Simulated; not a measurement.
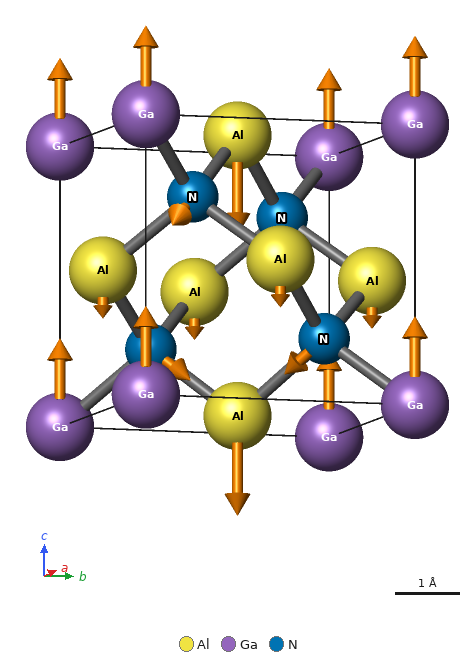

The lowest optical mode of solid Al3GaN4, space group P-43m (No. 215), at the zone centre. The orange arrows are the displacements of the atoms (eigenvector over the root of the mass), of arbitrary overall length and sign. Style: ball-and-stick. Shown: the cell of the calculation, from a free direction.

These are results of DFT PBE, scalar-relativistic, plane waves, PAW, not measurements. Settings: plane-wave cutoff 420 eV; k-point mesh 6 × 6 × 6; occupations fixed; no spin polarisation.

Frequencies are those without the non-analytic (LO–TO) term.

Is the structure stable against all modes at this point?

Yes: this softest mode has a real frequency, and so have all others here. That speaks for this wave vector alone: the rest of the zone wasn't checked in this run. This is the T₂ mode (triply degenerate; one member of the set is drawn) at 241 cm⁻¹, the lowest optical level, infrared- and Raman-active by symmetry. It mainly bends the Al–N, Ga–N bonds; the kinetic energy is shared as Ga 53 %, Al 33 %, N 14 %. Its infrared intensity is 0.78 (D/Å)²/amu for the set.

Timing: the PBE phonon run behind this took 2 min of wall time on 2 threads of Arm Neoverse V1, with a peak memory of 1.4 GiB. Command: `dft run input.yaml --threads 2 --pin off --max-ram 7168MiB --backend cpu --events-out ev --progress --plain --runs-dir out`. The host was shared, and the program was a development build.
